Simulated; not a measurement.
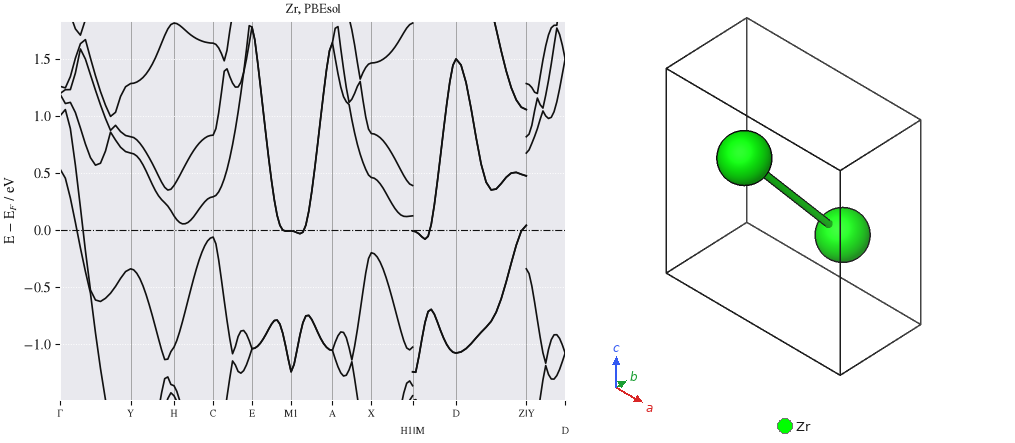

Band structure, beside the structure. Energies are counted from the Fermi level.

Calculation on Zr, space group P2_1/m, close to Cmcm, 2 atoms in the cell; a = 3.23 Å, b = 3.18 Å, c = 5.15 Å, α = 90.00°, β = 90.00°, γ = 118.27°.

Computed with an electronic-structure code: PBEsol, built-in PAW, no spin polarisation, no spin-orbit coupling, 8×8×5 k mesh, 420 eV cutoff, Fermi-Dirac smearing of 0.05 eV.

Question: Is there a gap at the Fermi level?

Answer: A metal: bands cross the Fermi level along this path.

The PAW data sets were made with another functional. The k mesh is thin for a metal, so its Fermi level is uncertain. The cell is under a strain of +4 % (shear). The cell is at −3 GPa in this functional. In reduced coordinates of the cell that was run, Y is (0.5, 0, 0), H is (0.666, −0.345, 0), C is (0.5, −0.5, 0), E is (0.5, −0.5, 0.5), M1 is (0.334, −0.655, 0.5), A is (0, −0.5, 0.5), X is (0, −0.5, 0), H1 is (0.334, −0.655, 0), M is (0.666, −0.345, 0.5), D is (0.5, 0, 0.5) and Z is (0, 0, 0.5).

The PBEsol band structure behind this (2 atoms in its input) took 3.4 s of wall time on 2 threads of Arm Neoverse V2, with a peak memory of 0.35 GiB. The host was shared with other jobs. The program was a development build.
